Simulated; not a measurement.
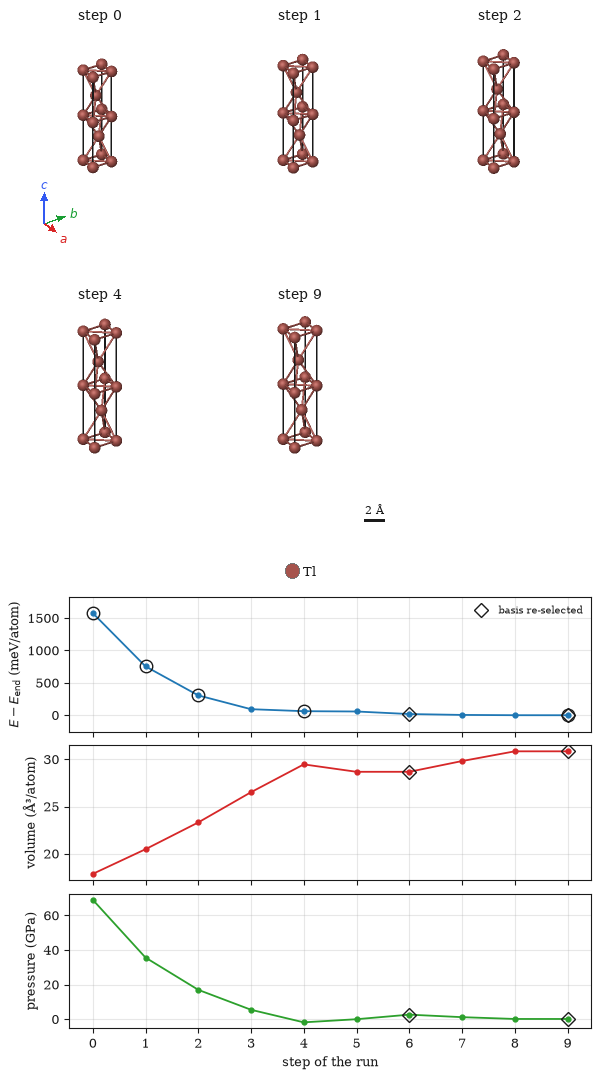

Frames of a relaxation of solid Tl (a generated structure, set up in P6_3/mmc) (coarse preliminary run), marked on the history of the run. Style: ball-and-stick. Shown: the cell of the calculation, slightly off an axis.

Case: Ag → Tl on all its sites, cell and atoms relaxed.

Computed with DFT PBE, scalar-relativistic, plane waves, PAW.

Input file:
```yaml
crystal:
  lattice:
    - [2.9342680619, 0.0, 0.0]
    - [-1.4671340309, 2.5411506831, 0.0]
    - [0.0, 0.0, 9.5826015728]
  atoms:
    - { symbol: Tl, position: [0.0, 0.0, 0.0] }
    - { symbol: Tl, position: [0.0, 0.0, 0.5] }
    - { symbol: Tl, position: [0.3333333333, 0.6666666667, 0.25] }
    - { symbol: Tl, position: [0.6666666667, 0.3333333333, 0.75] }
basis:
  ecutwfc: 420
kpoints:
  mp_grid: { grid: [6, 6, 2] }
hamiltonian:
  xc: pbe
scf:
  occupations: { method: gaussian, width: 0.1 }
output:
  forces: true
  stress: true
  eigenvalues: true
relax:
  adjacent_minimum: "off"
  f_tol: 0.05
  max_steps: 60
  cell: { stress_tol: 0.5 }
```

Launched with:
```bash
dft run input.yaml --threads 1 --pin off --max-ram 2560MiB --backend cpu --events-out ev --progress --plain --runs-dir out
```

> What happens along the run?

Over 7 accepted moves (9 points after the start) the energy falls by 1578 meV per atom. All forces vanish by symmetry, so only the cell relaxes. Pressure: 69.09 GPa at the start and 0.15 GPa at the end. The SCF was repeated twice at an unchanged geometry on a basis and grid sized afresh for the cell, which shifted the energy by 39.4 meV per atom at most. No atom moves by more than 0.005 Å relative to the cell. The drawn cell changes as follows: a = b 2.934 → 3.486 Å (+18.8 %), c 9.583 → 11.724 Å (+22.3 %); the volume changes by +72.7 %. Some distances before and after: Tl1–Tl3 2.934 → 3.556 Å, Tl1–Tl1 2.934 → 3.486 Å. The space group stays P6_3/mmc (No. 194). Energy changes below include the shifts from bases selected anew. From step 0 to 1: volume +14.6 %, energy −823 meV per atom. From step 1 to 2: volume +13.9 %, energy −448 meV per atom. From step 2 to 4: volume +26.4 %, energy −244 meV per atom. From step 4 to 9: volume +4.7 %, energy −62.6 meV per atom.

| step | E − E(0), meV/atom | pressure, GPa | volume, Å³/atom | note |
| --- | --- | --- | --- | --- |
| 0 | 0.00 | 69.09 | 17.863 |  |
| 1 | -823.10 | 35.66 | 20.478 |  |
| 2 | -1271.24 | 17.01 | 23.317 |  |
| 3 | -1484.44 | 5.47 | 26.520 |  |
| 4 | -1515.18 | -1.79 | 29.468 |  |
| 5 | -1519.95 | 0.01 | 28.681 |  |
| 6 | -1559.39 | 2.65 | 28.681 | same geometry, new basis |
| 7 | -1572.89 | 1.20 | 29.820 |  |
| 8 | -1577.22 | 0.16 | 30.851 |  |
| 9 | -1577.76 | 0.15 | 30.851 | same geometry, new basis |

Time and hardware: the PBE cell relaxation behind this (4 atoms in its input) needed 24 s on one thread of Arm Neoverse V1, with a peak memory of 0.36 GiB. The host was shared, so the time is rough. The program was a development build.
